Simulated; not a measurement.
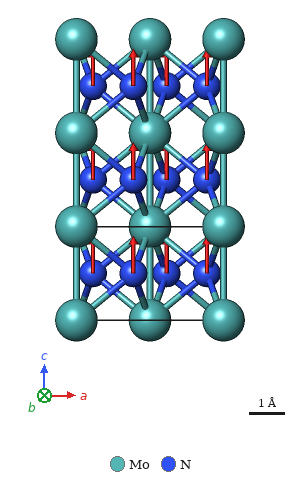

Energy scan for solid MoN2 (P4/mbm), in which the whole N sublattice is shifted rigidly, along Cartesian [0 0 1], all else fixed. The picture shows the reference cell. The red arrows give the direction of positive displacement. Style: ball-and-stick. Shown: the cell of the calculation, repeated 1 × 2 × 3 with one cell outlined, along the b axis.

Level of theory: DFT PBEsol, scalar-relativistic, plane waves, PAW. Settings: plane-wave cutoff 420 eV; k-point mesh 12 × 12 × 18; occupations gaussian; smearing width 0.15 eV; no spin polarisation. Energies (free energies at the smearing named) are counted from the relaxed crystal.

```xyz
6
Lattice="4.2866 0.0000 0.0000 0.0000 4.2866 0.0000 0.0000 0.0000 2.7284" Properties=species:S:1:pos:R:3 pbc="T T T"
Mo    2.1433    2.1433    0.0000
Mo    0.0000    0.0000    0.0000
N     3.8035    1.6602    1.3642
N     0.4831    2.6264    1.3642
N     1.6602    0.4831    1.3642
N     2.6264    3.8035    1.3642
```

Predict the energy profile (the displacement: −0.5000, −0.3750, −0.2500, −0.1250, 0.0000, 0.1250, 0.1875, 0.2500, 0.3125, 0.3750, 0.4375, 0.5000 Å).

Answer.
```csv
displacement (Å),E − E(ref) (eV/cell)
−0.5000,2.37
−0.3750,1.20
−0.2500,0.45
−0.1250,0.09
0.0000,0.00
0.1250,0.09
0.1875,0.22
0.2500,0.45
0.3125,0.77
0.3750,1.20
0.4375,1.73
0.5000,2.37
```

Points that are alike by symmetry were computed once.

The lowest computed point lies at the displacement 0.00 Å (0.00 eV/cell). At the ends of the scan the energy is 2.37 eV/cell (−0.50 Å) and 2.37 eV/cell (0.50 Å). The well is symmetric. The distortion takes the space group from P4/mbm to P4bm.

Time and hardware: 8 of the runs behind this (PBEsol single point; inputs of 6 atoms) needed 30 to 60 s of wall time each (median 41 s), on one thread of Arm Neoverse V1. Launch command: `dft run input.yaml --threads 1 --pin off --max-ram 2560MiB --backend cpu --events-out ev --progress --plain --runs-dir out`. The hosts were shared, and the program was a development build.
